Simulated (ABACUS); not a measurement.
# A series of single points on MoP

System: MoP (P-6m2, 2 atoms in the cell).
Method: Kohn-Sham DFT of a periodic cell, PBE, PseudoDojo NC SR 0.4.1 PBE standard, no spin polarisation (ABACUS 3.10.1).

The 7 runs differ only in the geometry, by an even scaling of the cell at fixed fractional positions. The structure derives from an entry of the Crystallography Open Database.

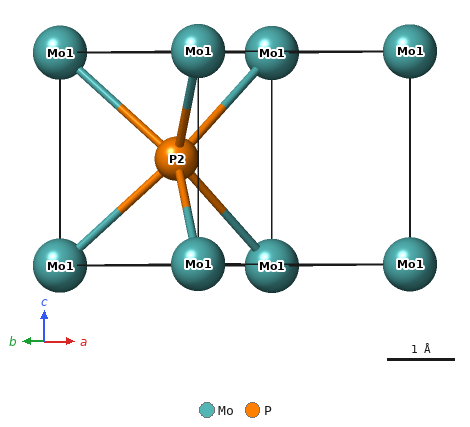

Figure 1. The structure of run 4 (ball-and-stick view of the cell of the calculation, seen at an oblique angle; atoms are numbered from 1 in the order of the input).

**The input of run 4**
```
INPUT_PARAMETERS
suffix              MoP
calculation         scf
basis_type          lcao
pseudo_dir          ./
orbital_dir         ./
symmetry            1
dft_functional      pbe
ecutwfc             100
pseudo_rcut         10
nspin               1
nbands              14
ks_solver           genelpa
smearing_method     fd
smearing_sigma      0.00367493
scf_thr             1e-07
scf_nmax            100
mixing_type         broyden
mixing_beta         0.7
cal_force           1
cal_stress          1
out_mul             1
```

**File STRU of run 4**
```
ATOMIC_SPECIES
Mo 95.9500 Mo.upf
P 30.9738 P.upf

NUMERICAL_ORBITAL
Mo_confined-atom_7au_3s2p2d1f.orb
P_confined-atom_7au_2s2p1d.orb

LATTICE_CONSTANT
1.8897261246

LATTICE_VECTORS
3.2230000000 0.0000000000 0.0000000000
-1.6115000000 2.7911998764 0.0000000000
0.0000000000 0.0000000000 3.1910000000

ATOMIC_POSITIONS
Direct

Mo
0.0
1
0.0000000000 0.0000000000 0.0000000000 1 1 1

P
0.0
1
0.3333333333 0.6666666667 0.5000000000 1 1 1
```

**File KPT of run 4**
```
K_POINTS
0
Gamma
10 10 8 0 0 0
```

Command:
```bash
OMP_NUM_THREADS=1 mpirun -np 4 abacus > log
```

Run 5 differs from it as follows:
```diff
-3.2230000000 0.0000000000 0.0000000000
--1.6115000000 2.7911998764 0.0000000000
-0.0000000000 0.0000000000 3.1910000000
+3.2443449929 0.0000000000 0.0000000000
+-1.6221724965 2.8096851825 0.0000000000
+0.0000000000 0.0000000000 3.2121330662
```

**Results, with one run withheld**

```tsv
run	volume per atom (Å³)	free energy per atom, from the lowest run given (meV)	pressure (GPa)
1	13.492	66.58	21.29
2	13.779	34.13	15.03
3	14.066	12.33	9.43
4	14.353	0.00	4.41
5	14.640	?	?
6	14.927	0.12	−4.18
7	15.214	10.91	−7.79
```

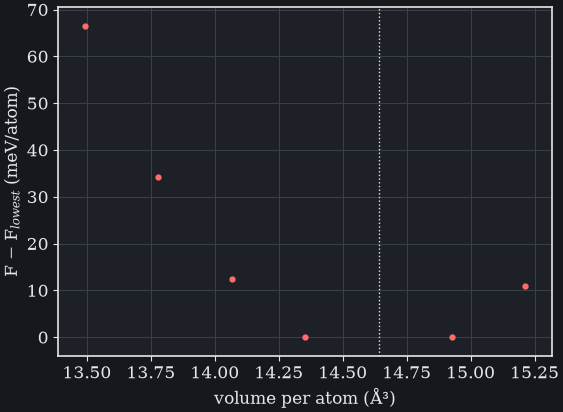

Figure 2. Free energy per atom of the runs given; the dotted line marks run 5.

What should run 5 give?

A cubic polynomial in V^(−2/3) (the Birch–Murnaghan form), fitted to the 6 runs given, misses them by at most 0.01 meV per atom. With x = V^(−2/3) − 0.16986 Å⁻², it reads F = 2.133 + 4375.3 x + 8.1331e+05 x² + 1.1374e+06 x³ (meV per atom). At run 5 it gives −3.77 meV per atom, and the run itself gives −3.77. The slope of the fit gives a pressure −dF/dV of −0.11 GPa there, and the run prints −0.11 GPa. The fit has its minimum at 14.633 Å³ per atom, where V d²F/dV² gives 219 GPa. Cell shape and fractional positions are held, so this is the stiffness under even scaling; the relaxed bulk modulus wasn't computed.

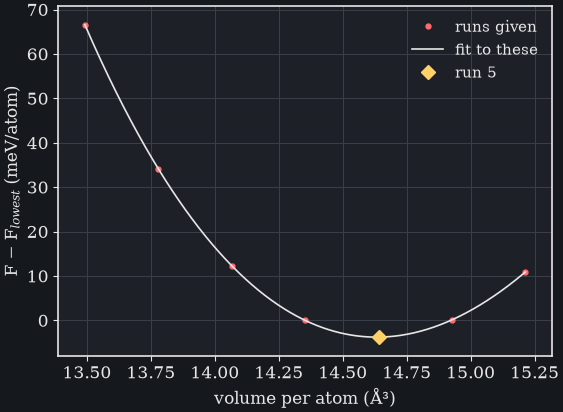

Figure 3. The fit and the withheld run.

**Some lines of the output (run 5)**
```
[...]
 E_Fermi        1.3226002969         17.9949002141
 E_Fermi        1.1845824342         16.1170708555
 E_Fermi        1.2590297792         17.1299789488
 E_Fermi        1.2472605143         16.9698498846
 E_Fermi        1.2495260851         17.0006745563
 E_Fermi        1.2491577936         16.9956636944
 E_Fermi        1.2491577672         16.9956633347
 E_Fermi        1.2491516064         16.9955795135
 E_KS(sigma->0) -154.4905502602      -2101.9517706946
 E_Fermi        1.2491521920         16.9955874807
 final etot is -2101.9539213 eV
 EFERMI = 16.995587481 eV
 TOTAL-PRESSURE: -1.148456 KBAR
 !FINAL_ETOT_IS -2101.9539212829035932 eV
```

Notes: Points of doubt noted for this run: home made orbitals.

Wall-clock times with 2 atoms in the input: PBE equation of state (6 runs), 4.6 to 5.3 s each; PBE single point, 5.1 s. They ran on 4 MPI ranks of AMD EPYC 7B13 (Zen 3). This isn't a like-for-like benchmark. The hosts were shared, so the times are rough.
